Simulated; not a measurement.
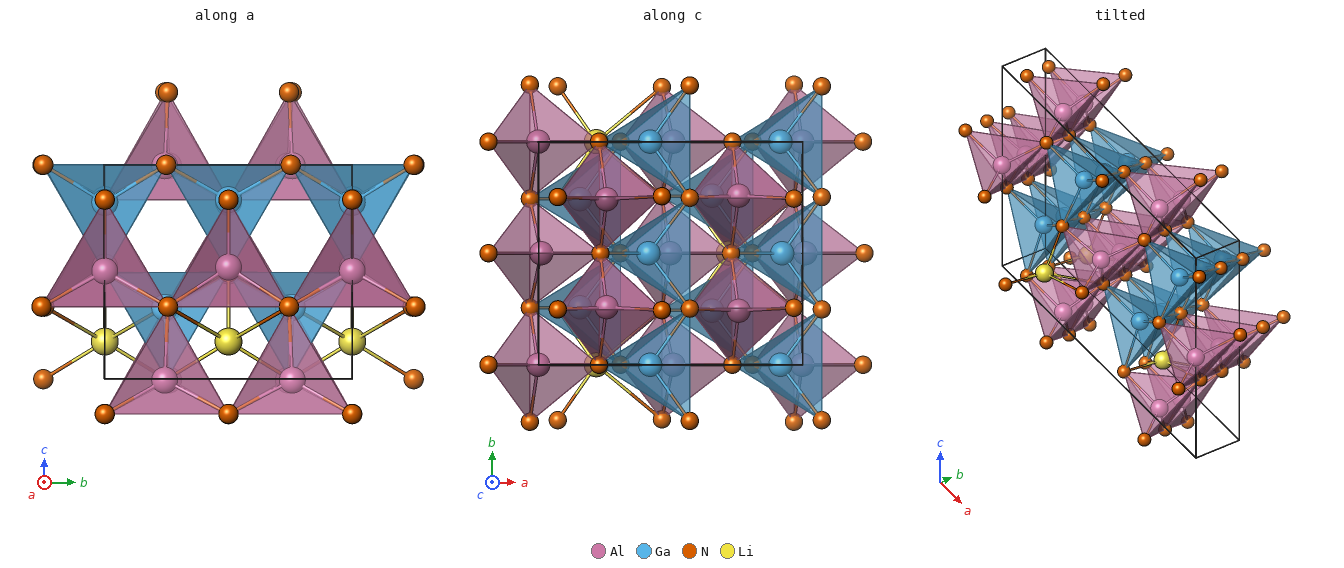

The crystal in a polyhedral representation, seen along the a axis, along the c axis and slightly off an axis. The wireframe shows the conventional unit cell. Some neighbours outside the box are added.

It has the composition LiAl₄Ga₄N₈. The structure has Cm (No. 8) symmetry and a base-centred monoclinic lattice. In the cell are 2 Li, 8 Al, 8 Ga, 16 N, which makes 2 formula units.

Starting structure: a structure listed in the Materials Project, repeated into a supercell with a point defect put in. Later steps of the study changed the cell or its atoms. It was run through an electronic-structure code as a DFT input.

Time and hardware: a run of the PBE path search behind this took 96 s (wall time) on 4 threads of Intel Xeon Platinum 8259CL (Skylake/Cascade Lake). Shared host; development build.
